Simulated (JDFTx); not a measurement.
# Single-point calculation at one volume of an equation of state, with input and output: GaSb

GaSb (2 atoms in the cell), computed with Kohn-Sham DFT of a periodic cell, r2SCAN, SG15-PBE-1.2, no spin polarisation (JDFTx 1.7.0 (patched build)).

The structure derives from an entry of the Crystallography Open Database. The run did not end well. It belongs to a series of runs on one base structure; here: volume scaled by 1.02.

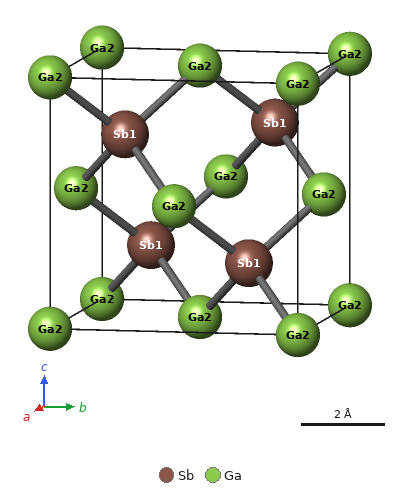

Fig. 1: The structure as given in the input (ball-and-stick view of the cell 4 times as large as that of the calculation, set on its symmetry axes, seen slightly off an axis; atoms are numbered from 1 in the order of the input). An atom can appear more than once, as a periodic image. Near neighbours in the periodic cell (some may lie outside the picture): Sb has 4 Ga at 2.67 Å; Ga has 4 Sb at 2.67 Å.

## Input
```
lattice Face-Centered Cubic 11.6379118566
coords-type Lattice
ion Sb     0.7500000000     0.7500000000     0.7500000000 1
ion Ga     0.0000000000     0.0000000000     0.0000000000 1

ion-species pseudo/Sb.upf
ion-species pseudo/Ga.upf
elec-cutoff 40 320
elec-ex-corr mgga-x-r2scan mgga-c-r2scan
kpoint-folding 5 5 5
elec-smearing Fermi 0.0018374661
elec-n-bands 21
electronic-SCF nIterations 100 energyDiffThreshold 1e-09
electronic-minimize nIterations 30 energyDiffThreshold 1e-7
forces-output-coords Cartesian

dump-name run.$VAR
dump End Ecomponents EigStats BandEigs Kpoints Forces Stress
```

Machine: 1 thread of AMD EPYC (Zen 5), 32 GiB of memory available, shared host.

Command:
```bash
jdftx -c 1 -i GaSb.in -o GaSb.out
```

## What the program printed
```
*************** JDFTx 1.7.0 (patched build) ***************

Input parsed successfully to the following command list (including defaults):
[... the input with its defaults ...]

---------- Setting up symmetries ----------

Found 48 point-group symmetries of the bravais lattice
Found 24 space-group symmetries with basis
Applied RMS atom displacement 0 bohrs to make symmetries exact.

---------- Initializing the Grid ----------
R =
[            0      5.81896      5.81896  ]
[      5.81896            0      5.81896  ]
[      5.81896      5.81896            0  ]
unit cell volume = 394.063
G =
[  -0.539889   0.539889   0.539889  ]
[   0.539889  -0.539889   0.539889  ]
[   0.539889   0.539889  -0.539889  ]
Minimum fftbox size, Smin = [  68  68  68  ]
Chosen fftbox size, S = [  70  70  70  ]

---------- Initializing tighter grid for wavefunction operations ----------
R =
[            0      5.81896      5.81896  ]
[      5.81896            0      5.81896  ]
[      5.81896      5.81896            0  ]
unit cell volume = 394.063
G =
[  -0.539889   0.539889   0.539889  ]
[   0.539889  -0.539889   0.539889  ]
[   0.539889   0.539889  -0.539889  ]
Minimum fftbox size, Smin = [  48  48  48  ]
Chosen fftbox size, S = [  48  48  48  ]

---------- Exchange Correlation functional ----------
Initialized LibXC exchange functional 'Re-regularized SCAN exchange by Furness et al'
Initialized LibXC correlation functional 'Re-regularized SCAN correlation by Furness et al'

---------- Setting up pseudopotentials ----------
Width of ionic core gaussian charges (only for fluid interactions / plotting) set to 0

Reading pseudopotential file 'pseudo/Sb.upf':
  'Sb' pseudopotential, 'PBE' functional
  Generated using ONCVPSP code by D. R. Hamann
  15 valence electrons, 0 orbitals, 6 projectors, 602 radial grid points, with lMax = 2
  Core radius for overlap checks: 2.77 bohrs.

Reading pseudopotential file 'pseudo/Ga.upf':
  'Ga' pseudopotential, 'PBE' functional
  Generated using ONCVPSP code by D. R. Hamann
  13 valence electrons, 0 orbitals, 6 projectors, 602 radial grid points, with lMax = 2
  Core radius for overlap checks: 2.11 bohrs.

Initialized 2 species with 2 total atoms.

Folded 1 k-points by 5x5x5 to 125 k-points.

---------- Setting up k-points, bands, fillings ----------
Adding inversion symmetry to k-mesh for non-inversion-symmetric unit cell.
Reduced to 10 k-points under symmetry.
Computing the number of bands and number of electrons
Calculating initial fillings.
nElectrons:  28.000000   nBands: 21   nStates: 10

----- Setting up reduced wavefunction bases (one per k-point) -----
average nbasis = 4764.184 , ideal nbasis = 4761.559

---------- Setting up ewald sum ----------
Optimum gaussian width for ewald sums = 2.642869 bohr.
Real space sum over 1331 unit cells with max indices [  5  5  5  ]
Reciprocal space sum over 2197 terms with max indices [  6  6  6  ]

---------- Allocating electronic variables ----------
Initializing wave functions:  (No orbitals for LCAO)  bandwidth-limited random numbers

Setting the auxilliary hamiltonian equal to the subspace hamiltonian.

-------- Electronic minimization -----------
Will mix electronic and kinetic density at each iteration.
	FillingsUpdate:  mu: +1.263888941  nElectrons: 28.000000
	FillingsUpdate:  mu: -1.021521641  nElectrons: 28.000000
SCF: Cycle:  0   F: -110.312930055075512   dF: -3.498e+01   |Residual|: 4.601e+00   |deigs|: 1.770e+00
	FillingsUpdate:  mu: -1.055957652  nElectrons: 28.000000
SCF: Cycle:  1   F: -123.054633937791124   dF: -1.274e+01   |Residual|: 1.178e+01   |deigs|: 4.585e-01
	FillingsUpdate:  mu: -1.325669552  nElectrons: 28.000000
SCF: Cycle:  2   F: -118.506614286532965   dF: +4.548e+00   |Residual|: 2.457e+01   |deigs|: 7.203e-01
	FillingsUpdate:  mu: -1.341409745  nElectrons: 28.000000
SCF: Cycle:  3   F: -115.869127844695427   dF: +2.637e+00   |Residual|: 3.183e+01   |deigs|: 1.584e-01
	FillingsUpdate:  mu: -0.843753719  nElectrons: 28.000000
SCF: Cycle:  4   F: -122.815168967428662   dF: -6.946e+00   |Residual|: 3.188e+01   |deigs|: 4.898e-01
	FillingsUpdate:  mu: -1.382956069  nElectrons: 28.000000
SCF: Cycle:  5   F: +93.249835223074768   dF: +2.161e+02   |Residual|: 4.157e+01   |deigs|: 1.548e+01
	FillingsUpdate:  mu: +0.828513688  nElectrons: 28.000000
SCF: Cycle:  6   F: -128.175609687851022   dF: -2.214e+02   |Residual|: 2.244e+01   |deigs|: 1.683e+01
	FillingsUpdate:  mu: +0.216152036  nElectrons: 28.000000
SCF: Cycle:  7   F: -132.215526342659359   dF: -4.040e+00   |Residual|: 2.289e+01   |deigs|: 4.837e-01
	FillingsUpdate:  mu: -34.382465753  nElectrons: 28.000000
SCF: Cycle:  8   F: +348.182569174114292   dF: +4.804e+02   |Residual|: 1.151e+02   |deigs|: 2.263e+02
	FillingsUpdate:  mu: -0.208761787  nElectrons: 28.000000
SCF: Cycle:  9   F: +23.824054265993968   dF: -3.244e+02   |Residual|: 4.595e+01   |deigs|: 2.265e+02
	FillingsUpdate:  mu: +0.934046204  nElectrons: 28.000000
[... 80 further cycles ...]
SCF: Cycle: 90   F: -132.133367732409170   dF: -2.097e-01   |Residual|: 1.576e+01   |deigs|: 2.536e-02
	FillingsUpdate:  mu: +0.187200046  nElectrons: 28.000000
SCF: Cycle: 91   F: -132.605630430990658   dF: -4.723e-01   |Residual|: 1.471e+01   |deigs|: 5.618e-02
	FillingsUpdate:  mu: +0.283421433  nElectrons: 28.000000
SCF: Cycle: 92   F: -134.755078366239985   dF: -2.149e+00   |Residual|: 5.548e+00   |deigs|: 3.563e-01
	FillingsUpdate:  mu: +0.301327341  nElectrons: 28.000000
SCF: Cycle: 93   F: -135.181969407095664   dF: -4.269e-01   |Residual|: 1.418e+00   |deigs|: 1.457e-01
	FillingsUpdate:  mu: +0.320004060  nElectrons: 28.000000
SCF: Cycle: 94   F: -135.255138033843139   dF: -7.317e-02   |Residual|: 2.780e-01   |deigs|: 9.603e-02
	FillingsUpdate:  mu: +0.319773576  nElectrons: 28.000000
SCF: Cycle: 95   F: -135.255401585132830   dF: -2.636e-04   |Residual|: 3.203e-01   |deigs|: 5.822e-04
	FillingsUpdate:  mu: +0.319593159  nElectrons: 28.000000
SCF: Cycle: 96   F: -135.255305540128887   dF: +9.605e-05   |Residual|: 3.252e-01   |deigs|: 4.233e-04
	FillingsUpdate:  mu: +0.319815860  nElectrons: 28.000000
SCF: Cycle: 97   F: -135.255108451440236   dF: +1.971e-04   |Residual|: 4.484e-01   |deigs|: 2.198e-03
	FillingsUpdate:  mu: +0.320382344  nElectrons: 28.000000
SCF: Cycle: 98   F: -135.254797200771321   dF: +3.113e-04   |Residual|: 4.940e-01   |deigs|: 2.347e-03
	FillingsUpdate:  mu: +0.321313062  nElectrons: 28.000000
SCF: Cycle: 99   F: -135.254312505923053   dF: +4.847e-04   |Residual|: 6.283e-01   |deigs|: 2.490e-03
SCF: None of the convergence criteria satisfied after 100 iterations.

WARNING: filled levels still moved by 2.9e-03 Eh in the last cycle and may be farther than that from their end: converge the SCF further.
Setting wave functions to eigenvectors of Hamiltonian

# Stress tensor in Cartesian coordinates [Eh/a0^3]:
[ -0.000479137            0            0  ]
[            0 -0.000479137            0  ]
[            0            0 -0.000479137  ]

# Ionic positions in lattice coordinates:
ion Sb   0.750000000000000   0.750000000000000   0.750000000000000 1
ion Ga   0.000000000000000   0.000000000000000   0.000000000000000 1

# Forces in Cartesian coordinates:
force Sb   0.000000000000000   0.000000000000000  -0.000000000000000 1
force Ga  -0.000000000000000  -0.000000000000000  -0.000000000000000 1

# Energy components:
   Eewald =      -91.0468609671566753
       EH =       41.7816627235962983
     Eloc =     -104.4904112737284834
      Enl =      -57.5925564531205225
      Exc =      -16.0084705478311697
       KE =       92.1023847424368682
-------------------------------------
     Etot =     -135.2542517758036809
       TS =        0.0000607301193701
-------------------------------------
        F =     -135.2543125059230533

IonicMinimize: Iter:   0  F: -135.254312505923053  |grad|_K:       -nan
IonicMinimize: None of the convergence criteria satisfied after 0 iterations.

Dumping 'run.eigStats' ...
	eMin: -0.724386 at state 7 ( [ +0.000000 +0.400000 +0.400000 ] spin 0 )
	HOMO: +0.319913 at state 0 ( [ +0.000000 +0.000000 +0.000000 ] spin 0 )
	mu  : +0.321313
	LUMO: +0.340913 at state 2 ( [ +0.000000 +0.000000 +0.400000 ] spin 0 )
	eMax: +0.778315 at state 9 ( [ +0.200000 +0.400000 -0.400000 ] spin 0 )
	HOMO-LUMO gap: +0.021000
	Optical gap  : +0.056808 at state 1 ( [ +0.000000 +0.000000 +0.200000 ] spin 0 )
WARNING: the last solve of the electrons (or of bands or displaced states from it) ended unconverged.
Done!
```

## Outcome

| quantity | value |
| --- | --- |
| outcome | not converged |
| space group (tolerance 0.01 Å) | F-43m (216) |
| electrons treated | 28 |
| free energy | −3680.4573 eV |
| Fermi energy | 8.743 eV |
| gap on the k-point mesh | none (metallic) |
| pressure | 14.10 GPa |
| largest force (length of the vector) | under 0.001 eV/Å |
| wall time | 6.7 min |
| peak memory | 0.25 GiB |

## Diagnosis

The run did not converge. Its last values are not results. Further notes kept with the run: electrons: none of the convergence criteria satisfied. Notes on the run: WARNING: filled levels still moved by 2.9e-03 Eh in the last cycle and may be farther than that from their end: converge the SCF further; WARNING: the last solve of the electrons (or of bands or displaced states from it) ended unconverged. Points of doubt noted for this run: coarse mesh; metagga forces on grid.
